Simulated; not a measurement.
# Zn₂In₄Te₇: nudged elastic band (part 3 of 3)

Zn₂In₄Te₇ (defect cell, 13 atoms in the cell); DFT with PBEsol, PAW plane waves, no spin polarisation; cutoff 420 eV, 3×3×1 k-mesh, cold smearing of 0.15 eV. The structure derives from an entry of the Crystallography Open Database.

Geometry of the input (Å; fractional positions):
```
0.0000  6.1459  -0.0000
6.1459  0.0000  -0.0000
6.1459  6.1459  -12.2879
In 0.5050  0.4998  0.0002
In 0.7474  0.2444  0.2524
Zn -0.0005  -0.0005  -0.0010
Te 0.3759  0.3761  0.3750
Te 0.6267  0.1252  0.1252
Te 0.1208  0.6230  0.1244
In 0.4976  0.4972  0.5026
In 0.7503  0.2485  0.7497
Zn -0.0004  -0.0025  0.4991
Te 0.3710  0.3739  0.8763
Te 0.6208  0.1227  0.6259
Te 0.8759  0.8772  0.8775
Te 0.1216  0.6264  0.6254
```

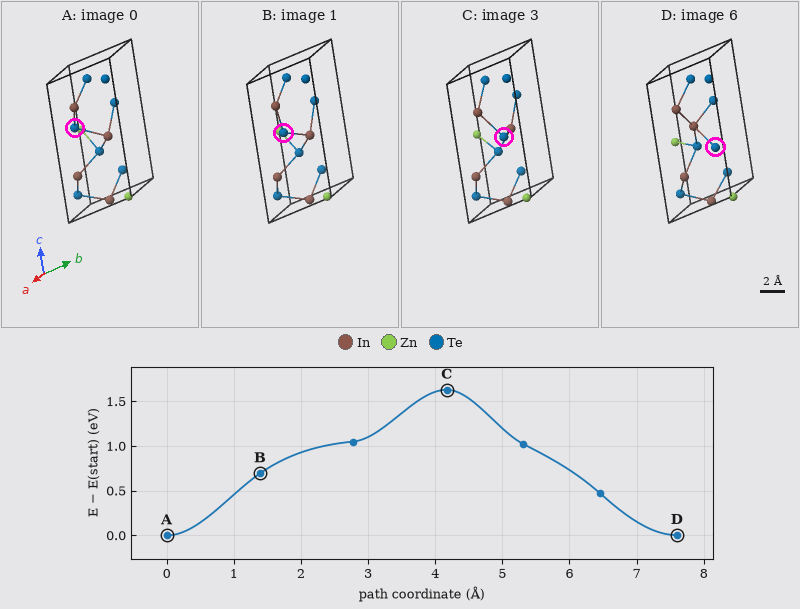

*Images of the last band (counted from 0; ball-and-stick, simulation cell, seen slightly off an axis), with the moving atom and its periodic copies ringed, above the energy along the path; the line is a cubic interpolation that uses the forces.*

The highest image is number 3, 1.629 eV above the start and 1.625 eV above the end (the climbing image); the end lies 0.004 eV above the start. The path is 7.60 Å long, and Te11 moves most (3.94 Å). The band converged in 20 iterations.

```
SCF converged after 18 iterations
Stability not checked: this state was not tested for a lower state beside it, because cold or Methfessel-Paxton smearing, or corrected tetrahedra, fill the levels in a way that the test cannot read (fill_not_monotonic; see scf.lower_state_search)
Free energy (F): -76975.355673 eV
F+E_penalty+E_count: -76975.355674 eV  (lagrangian_ev)
Harris-Foulkes:  -76975.355673 eV  (|F-HF|=3.54e-8)
Internal energy: -76975.355673 eV  (E = F + TS)
E sigma→0 (E₀):  -76975.355673 eV
Fermi energy:    6.263336 eV
Smearing:        width narrowed from 0.1500 eV (input) to 0.0403 eV after iteration 10, whose occupations did not sum to the number of electrons (Fermi level in a gap)
Step filling:    the computed levels leave a gap of 0.3126 eV = 7.8 smearing widths at the electron count; against every level under it full and every level over it empty, smearing changes F+E_penalty+E_count by -2.11e-11 meV and its σ→0 estimate by -7.09e-7 meV
--- Per-component energies (eV) ---
  E_band       = -2373.001576
  E_kinetic    = 2492.175242
  E_local      = -20723.120208  (includes V_loc(G=0)·N_el)
  E_nonlocal   = 547.434645
  E_hartree    = 10597.906487
  E_xc         = -1984.332209
  E_vxc        = -1227.103671  (∫ρ·V_xc dr)
  E_paw        = -52006.409902  (= ΣΔE_a)
  E_vpaw       = -4658.215383  (= ΣTr[D̂ρ^β])
  E_aug_tail   = -0.001953  (compensation charges beyond the density's cutoff)
  E_ewald      = -15904.169801
  E_core_change = 5.162026  (= ΣΔE_core)
  E_smearing   = 0.000000  (= −TS)
  E_closure    = -0.000000  (closes the sum)
  E_count      = -0.000000  (occupations off the electron count; not in F)
  Σ components = -76975.355673   (vs F -76975.355673, Δ=0.00e0)
--- Forces (eV/Å), atoms counted from 1 ---
  atom   1  In    -0.00081062    -0.00005652    -0.00008610
  atom   2  In    -0.00114980    -0.00337830     0.00074198
  atom   3  Zn    -0.00266117     0.00086158    -0.00177585
  atom   4  Te    -0.00105286     0.00069265     0.00228918
  atom   5  Te    -0.00002807    -0.00097086    -0.00149342
  atom   6  Te     0.00317330     0.00166282     0.00119952
  atom   7  In     0.00129511     0.00546941    -0.00370673
  atom   8  In    -0.00031969     0.00202411    -0.00053555
  atom   9  Zn     0.00046233    -0.00075874     0.00041281
  atom  10  Te     0.00077069     0.00164043    -0.00170799
  atom  11  Te    -0.00146043    -0.00369237     0.00310528
  atom  12  Te     0.00097871    -0.00071458    -0.00024167
  atom  13  Te     0.00077645    -0.00276591     0.00178179
  max |Σ_I F_I| component: 2.61e-5 eV/Å
--- Band table (eV; the first three rows and the last of 5) ---
  k-point 0: bands = ["-30.5113", "-30.4885", "-30.4381", "-30.4274", "-30.4233", "-30.3479", "-30.3461", "-30.3377", "-30.3278", "-30.3226", "-30.3211", "-30.3112", "-30.2916", "-30.2890", "-30.2868", "-30.2743", "-30.2574", "-30.2526", "-30.2496", "-30.2414", "-30.1663", "-30.1630", "-30.1336", "-30.1250", "-30.1184", "-30.1113", "-30.0919", "-30.0750", "-30.0661", "-30.0556", "-30.0442", "-30.0271", "-30.0244", "-30.0142", "-30.0073", "-8.4723", "-8.4535", "-8.4048", "-8.3808", "-8.3782", "-8.3707", "-8.3577", "-8.3473", "-8.2736", "-8.2619", "-8.1411", "-8.1098", "-8.0802", "-8.0743", "-8.0652", "-8.0564", "-8.0458", "-8.0233", "-8.0016", "-7.9958", "-5.6361", "-5.1067", "-5.0237", "-4.3346", "-4.2217", "-4.1276", "-4.1242", "-1.0693", "-1.0146", "-0.9775", "-0.9548", "-0.9344", "-0.6764", "-0.6566", "-0.6522", "-0.6298", "-0.6151", "0.5655", "0.8449", "1.0234", "1.3278", "1.4527", "2.5127", "2.8529", "3.0396", "3.2235", "3.4817", "3.7136", "3.8425", "4.1193", "4.2075", "4.4178", "4.4830", "4.6538", "4.9324", "5.1975", "5.4426", "5.6508", "5.7431", "6.3903", "6.9396", "7.3906", "7.5210", "8.2152", "8.3327", "8.4001", "8.9457", "9.1885", "9.4516", "9.5321", "9.8359", "10.1530", "10.3575", "10.7450", "11.1737", "11.2227", "11.3390", "11.4974"]
  k-point 1: bands = ["-30.5113", "-30.4885", "-30.4381", "-30.4274", "-30.4233", "-30.3479", "-30.3461", "-30.3377", "-30.3277", "-30.3227", "-30.3210", "-30.3112", "-30.2916", "-30.2890", "-30.2868", "-30.2743", "-30.2574", "-30.2526", "-30.2496", "-30.2414", "-30.1663", "-30.1630", "-30.1336", "-30.1250", "-30.1184", "-30.1113", "-30.0919", "-30.0750", "-30.0661", "-30.0556", "-30.0442", "-30.0271", "-30.0244", "-30.0142", "-30.0073", "-8.4723", "-8.4506", "-8.4053", "-8.3813", "-8.3774", "-8.3714", "-8.3587", "-8.3481", "-8.2734", "-8.2614", "-8.1461", "-8.1110", "-8.0821", "-8.0739", "-8.0659", "-8.0581", "-8.0459", "-8.0228", "-8.0016", "-7.9956", "-5.4164", "-5.0755", "-4.8394", "-4.5553", "-4.3619", "-4.2677", "-4.1427", "-1.0590", "-1.0079", "-0.9820", "-0.9695", "-0.9378", "-0.7234", "-0.6520", "-0.6474", "-0.6339", "-0.6084", "0.4510", "0.8899", "1.1647", "1.3223", "1.8192", "2.0908", "2.6449", "2.9730", "3.2219", "3.5210", "3.6906", "3.7886", "3.9769", "4.1274", "4.2635", "4.3572", "4.6820", "4.8024", "5.0902", "5.3145", "5.4513", "6.0777", "6.6585", "7.2226", "7.8631", "8.1251", "8.4104", "8.8602", "9.0844", "9.2120", "9.3804", "9.7515", "9.9741", "10.0610", "10.3232", "10.4307", "10.6534", "10.9269", "11.2582", "11.4337", "11.7056"]
  k-point 2: bands = ["-30.5113", "-30.4885", "-30.4381", "-30.4274", "-30.4232", "-30.3479", "-30.3461", "-30.3377", "-30.3278", "-30.3226", "-30.3211", "-30.3112", "-30.2916", "-30.2890", "-30.2868", "-30.2743", "-30.2574", "-30.2526", "-30.2496", "-30.2414", "-30.1663", "-30.1630", "-30.1336", "-30.1250", "-30.1184", "-30.1113", "-30.0919", "-30.0750", "-30.0661", "-30.0556", "-30.0442", "-30.0271", "-30.0244", "-30.0142", "-30.0073", "-8.4609", "-8.4457", "-8.4056", "-8.3824", "-8.3790", "-8.3703", "-8.3581", "-8.3485", "-8.2734", "-8.2616", "-8.1412", "-8.1130", "-8.0827", "-8.0740", "-8.0651", "-8.0584", "-8.0455", "-8.0229", "-8.0019", "-7.9962", "-5.3951", "-5.1303", "-4.7479", "-4.6003", "-4.3855", "-4.3012", "-4.1634", "-1.1022", "-0.9999", "-0.9806", "-0.9575", "-0.9400", "-0.7036", "-0.6693", "-0.6402", "-0.6376", "-0.6105", "0.3122", "0.7794", "1.0925", "1.3674", "1.9211", "2.2153", "2.7769", "3.2162", "3.3836", "3.5271", "3.6528", "3.7910", "3.9643", "4.0483", "4.1679", "4.3651", "4.6849", "4.9693", "5.1342", "5.4246", "5.5682", "5.9431", "6.6860", "7.1566", "7.6011", "7.8690", "8.3592", "8.8092", "9.0867", "9.2609", "9.4272", "9.5575", "9.6680", "9.9840", "10.2045", "10.4688", "10.6994", "11.0037", "11.1401", "11.4535", "11.5883"]
  k-point 4: bands = ["-30.5113", "-30.4885", "-30.4381", "-30.4274", "-30.4232", "-30.3479", "-30.3461", "-30.3377", "-30.3277", "-30.3227", "-30.3210", "-30.3112", "-30.2916", "-30.2890", "-30.2868", "-30.2743", "-30.2574", "-30.2526", "-30.2496", "-30.2414", "-30.1663", "-30.1630", "-30.1336", "-30.1250", "-30.1184", "-30.1113", "-30.0919", "-30.0750", "-30.0661", "-30.0556", "-30.0442", "-30.0271", "-30.0244", "-30.0142", "-30.0073", "-8.4591", "-8.4439", "-8.4063", "-8.3819", "-8.3775", "-8.3717", "-8.3599", "-8.3491", "-8.2733", "-8.2610", "-8.1460", "-8.1143", "-8.0849", "-8.0735", "-8.0661", "-8.0593", "-8.0456", "-8.0224", "-8.0019", "-7.9961", "-5.2637", "-4.9139", "-4.7383", "-4.6761", "-4.4668", "-4.3685", "-4.2484", "-1.0717", "-1.0020", "-0.9788", "-0.9644", "-0.9353", "-0.6941", "-0.6697", "-0.6405", "-0.6365", "-0.6065", "-0.1118", "0.6398", "1.0299", "1.2250", "1.5916", "2.1402", "2.8431", "3.0319", "3.1881", "3.5826", "3.7479", "3.9879", "4.1410", "4.3499", "4.5060", "4.6006", "4.9149", "5.1156", "5.3933", "5.6125", "5.7326", "5.9999", "6.7920", "7.0608", "7.7200", "7.8439", "8.4095", "8.7614", "9.0960", "9.2971", "9.6145", "9.8049", "9.9556", "10.2151", "10.4340", "10.4837", "10.7662", "10.9024", "11.1315", "11.2374", "11.5168"]
this run last wrote the band of iteration 20 to [file]
--- NEB band (7 images, 20 band iterations, 1228 SCF iterations, 215 more in tests of the images' electronic states and relaxations of end points) ---
  forward barrier  = 1.629170 eV
  backward barrier = 1.625357 eV
  lagrangian_above_aufbau_ev (what the smearing adds, to first order; not taken off the barriers): saddle image -0.000000 eV, end points +0.000000 and +0.000000 eV
  climbing image's point = of an order that was not read
  energies are F+E_penalty+E_count in eV, relative to image 0
  image     s (Å)  Δ vs image 0  max|band force component| (eV/Å)
      0    0.0000      0.000000                                 —
      1    1.3904      0.693924                          9.875e-3
      2    2.7809      1.050190                          5.069e-2
  *   3    4.1713      1.629170                          6.006e-3
      4    5.3139      1.022393                          2.248e-2
      5    6.4567      0.470394                          8.742e-3
      6    7.5995      0.003813                                 —
  climbing-image geometry (image 3):
  cell:  # Å, volume = 464.1459 Å³
    - [0.0, 6.145947, -2.5e-7]
    - [6.145947, 0.0, -2.5e-7]
    - [6.1459465, 6.1459465, -12.2878785]
  atoms:
    - { symbol: In, position: [0.49486562070491263, 0.4498946545776888, 0.0026238016953331546] }
    - { symbol: In, position: [0.7525923363658156, 0.12751539704311893, 0.2767204686260379] }
    - { symbol: Zn, position: [-0.0052837506269644485, -0.07242424171237224, 0.006103392525859833] }
    - { symbol: Te, position: [0.36235681380423335, 0.37469663148691923, 0.3582758098046324] }
    - { symbol: Te, position: [0.5982437842406784, 0.025657386116277214, 0.13418296937696128] }
    - { symbol: Te, position: [0.1119870937814213, 0.5768240739831291, 0.14442343448218237] }
    - { symbol: In, position: [0.38767193070432066, 0.6269964096877292, 0.478559060005635] }
    - { symbol: In, position: [0.780142974951613, 0.315752864362027, 0.7074819938338495] }
    - { symbol: Zn, position: [0.054994522469620666, -0.019297771270096797, 0.5133791416785539] }
    - { symbol: Te, position: [0.33158917266032273, 0.3352905024740761, 0.8748970076369262] }
    - { symbol: Te, position: [0.8520067530825253, 0.6747837715875249, 0.4733606352586352] }
    - { symbol: Te, position: [0.8768975222462392, 0.8664533956286011, 0.8620151296312693] }
    - { symbol: Te, position: [0.1392831906152614, 0.7027356260353773, 0.6750114104441243] }
```

### The last band as extended XYZ (Å, eV, eV/Å)
```
13
Lattice="0.0000 6.1459 -0.0000 6.1459 0.0000 -0.0000 6.1459 6.1459 -12.2879" Properties=species:S:1:pos:R:3:forces:R:3 image=0 energy=-76976.98484
In    2.9926    3.0557   -0.0853    0.0048  -0.0027   0.0004
In    2.5801    6.1834   -3.3673   -0.0060   0.0066   0.0008
Zn   -0.2437   -0.0796   -0.1054    0.0022   0.0008   0.0031
Te    4.6376    4.4870   -4.3888   -0.0017  -0.0062  -0.0036
Te    1.1177    4.4081   -1.6725   -0.0068   0.0029  -0.0060
Te    4.5543    1.4901   -1.8239    0.0057   0.0019   0.0024
In    6.6557    6.2696   -5.5056   -0.0045  -0.0039   0.0036
In    6.2036    9.1866   -9.1921    0.0037  -0.0038  -0.0046
Zn    3.5948    3.5016   -6.5111   -0.0041   0.0082   0.0033
Te    7.6367    7.3862  -10.8067   -0.0005   0.0048  -0.0026
Te    4.7652    7.5211   -7.3993    0.0029  -0.0011   0.0036
Te   10.5655   10.8915  -10.6179   -0.0001  -0.0029  -0.0028
Te    7.8993    4.8084   -7.7371    0.0044  -0.0047   0.0023
13
Lattice="0.0000 6.1459 -0.0000 6.1459 0.0000 -0.0000 6.1459 6.1459 -12.2879" Properties=species:S:1:pos:R:3:forces:R:3 image=1 energy=-76976.29092
In    2.9684    2.9867   -0.0933    0.0299   0.0165   0.0096
In    2.4764    6.0739   -3.2947   -0.0050   0.0624   0.0130
Zn   -0.3607   -0.1272   -0.1364    0.0211  -0.0029   0.0084
Te    4.5180    4.3895   -4.2777    0.0323   0.0550   0.0838
Te    1.0214    4.3008   -1.6107    0.0266   0.0020   0.0022
Te    4.4746    1.4216   -1.8546    0.0266   0.0204   0.0196
In    6.6991    5.9074   -5.4778   -0.0185   0.0601   0.0127
In    6.4052    9.2424   -9.2781   -0.0270  -0.0324  -0.0367
Zn    3.4444    3.5793   -6.4655    0.3082  -0.0098  -0.0713
Te    7.5958    7.2862  -10.8857    0.0393  -0.0197   0.0040
Te    5.5917    8.2126   -6.8202   -0.4179  -0.0868  -0.1471
Te   10.5608   10.7969  -10.5992    0.0012   0.0273   0.0166
Te    8.0723    5.0387   -7.9045   -0.0168  -0.0920   0.0853
13
Lattice="0.0000 6.1459 -0.0000 6.1459 0.0000 -0.0000 6.1459 6.1459 -12.2879" Properties=species:S:1:pos:R:3:forces:R:3 image=2 energy=-76975.93465
In    2.9497    2.9554   -0.0825    0.0270  -0.0047   0.0068
In    2.5128    5.9409   -3.3026    0.0140  -0.0272   0.0190
Zn   -0.3673   -0.1262   -0.1056    0.0095  -0.0154   0.0098
Te    4.4874    4.2429   -4.4441    0.0152  -0.0270  -0.0112
Te    1.0015    4.2925   -1.5694    0.0140  -0.0296   0.0109
Te    4.4496    1.3730   -1.8533    0.0053  -0.0234   0.0009
In    6.7740    5.7719   -5.4913   -0.0048   0.0319   0.0250
In    6.5060    9.3263   -9.1556    0.0352   0.0232  -0.0433
Zn    2.7627    3.6046   -6.2472   -0.0740  -0.0126   0.0306
Te    7.5463    7.3232  -10.8468    0.0297  -0.0212  -0.0068
Te    6.6100    8.4216   -6.4229   -0.0453   0.0810  -0.0674
Te   10.5868   10.7352  -10.5889   -0.0174   0.0091   0.0196
Te    8.1556    5.2468   -8.0739   -0.0085   0.0159   0.0060
13
Lattice="0.0000 6.1459 -0.0000 6.1459 0.0000 -0.0000 6.1459 6.1459 -12.2879" Properties=species:S:1:pos:R:3:forces:R:3 image=3 energy=-76975.35567
In    2.7812    3.0575   -0.0322   -0.0008  -0.0001  -0.0001
In    2.4844    6.3261   -3.4003   -0.0011  -0.0034   0.0007
Zn   -0.4076    0.0050   -0.0750   -0.0027   0.0009  -0.0018
Te    4.5048    4.4290   -4.4024   -0.0011   0.0007   0.0023
Te    0.9824    4.5015   -1.6488    0.0000  -0.0010  -0.0015
Te    4.4327    1.5759   -1.7747    0.0032   0.0017   0.0012
In    6.7947    5.3238   -5.8805    0.0013   0.0055  -0.0037
In    6.2887    9.1429   -8.6935   -0.0003   0.0020  -0.0005
Zn    3.0366    3.4932   -6.3083    0.0005  -0.0008   0.0004
Te    7.4377    7.4150  -10.7506    0.0008   0.0016  -0.0017
Te    7.0564    8.1456   -5.8166   -0.0015  -0.0037   0.0031
Te   10.6231   10.6873  -10.5923    0.0010  -0.0007  -0.0002
Te    8.4676    5.0046   -8.2945    0.0008  -0.0028   0.0018
13
Lattice="0.0000 6.1459 -0.0000 6.1459 0.0000 -0.0000 6.1459 6.1459 -12.2879" Properties=species:S:1:pos:R:3:forces:R:3 image=4 energy=-76975.96245
In    2.8220    3.1039    0.0020   -0.0014   0.0225  -0.0138
In    2.7521    6.3495   -3.2050    0.1117   0.0120   0.0672
Zn   -0.2939    0.0244   -0.0398    0.0351   0.0057  -0.0007
Te    4.5463    4.4361   -4.4989   -0.0046   0.0067  -0.0558
Te    1.0849    4.5704   -1.7282    0.0195   0.0208  -0.0517
Te    4.5999    1.6822   -1.7103    0.0592   0.0528   0.0118
In    6.6107    5.5018   -6.1148   -0.0829   0.0842  -0.1146
In    5.8913    8.9636   -8.6674   -0.1821  -0.0735  -0.0002
Zn    3.1353    3.3698   -6.4135    0.0325  -0.0595  -0.0664
Te    7.4822    7.4788  -10.7315    0.0019   0.0310  -0.0090
Te    7.4950    7.9904   -5.1220    0.1668  -0.0733   0.2841
Te   10.6165   10.7922  -10.6371   -0.0200   0.0523  -0.0439
Te    8.2481    4.8434   -8.2888   -0.1354  -0.0818  -0.0070
13
Lattice="0.0000 6.1459 -0.0000 6.1459 0.0000 -0.0000 6.1459 6.1459 -12.2879" Properties=species:S:1:pos:R:3:forces:R:3 image=5 energy=-76976.51445
In    2.9040    3.1165    0.0653    0.0254   0.0072   0.0111
In    2.9559    6.2440   -3.1249    0.1124  -0.0674   0.0273
Zn   -0.1559   -0.0501    0.0142    0.0639  -0.0523   0.0144
Te    4.7322    4.5552   -4.6635    0.0970   0.0782  -0.1323
Te    1.2012    4.5309   -1.7125    0.0473  -0.0278  -0.0168
Te    4.7055    1.6650   -1.6004    0.0428  -0.0094   0.0435
In    6.2761    6.1489   -6.5085   -0.2378   0.4143  -0.2711
In    5.9371    8.7145   -8.7342    0.0051  -0.1532  -0.0622
Zn    2.9658    3.4319   -6.1796   -0.1323   0.0397   0.1214
Te    7.6475    7.3928  -10.6972    0.0825  -0.0536  -0.0042
Te    7.6079    7.9572   -4.7994    0.0425  -0.0210   0.1780
Te   10.7201   10.7529  -10.5423    0.0429  -0.0219   0.0315
Te    8.0009    4.6462   -8.1579   -0.1917  -0.1326   0.0595
13
Lattice="0.0000 6.1459 -0.0000 6.1459 0.0000 -0.0000 6.1459 6.1459 -12.2879" Properties=species:S:1:pos:R:3:forces:R:3 image=6 energy=-76976.98103
In    3.0667    3.0114    0.0751    0.0000   0.0007  -0.0033
In    3.1095    6.2071   -3.0992    0.0029  -0.0009   0.0040
Zn    0.0607   -0.2334    0.0897   -0.0018   0.0016   0.0008
Te    4.7643    4.7636   -4.8944    0.0009   0.0026   0.0042
Te    1.3824    4.4251   -1.6909   -0.0002  -0.0027  -0.0016
Te    4.8894    1.5236   -1.4831    0.0025   0.0019  -0.0013
In    6.0214    6.6374   -6.7954    0.0006  -0.0008  -0.0002
In    6.1043    8.7167   -8.9312   -0.0043  -0.0004   0.0004
Zn    2.6416    3.5890   -5.7872   -0.0021   0.0019  -0.0032
Te    7.8748    7.2648  -10.6419   -0.0016  -0.0006   0.0017
Te    7.4943    7.8793   -4.5818   -0.0012  -0.0021  -0.0010
Te   10.7918   10.6921  -10.4749    0.0017  -0.0036  -0.0023
Te    7.8047    4.6283   -7.9112    0.0025   0.0024   0.0017
```

The run behind this (13 atoms in its input) took 16 min of wall time on 4 threads of Intel Xeon Platinum 8488C (Sapphire Rapids), with a peak memory of 2.3 GiB. The command was `dft run input.yaml --threads 4 --pin off --max-ram 8192MiB --backend cpu --events-out ev --progress --plain --runs-dir out`. The host was shared, and the program was a development build.
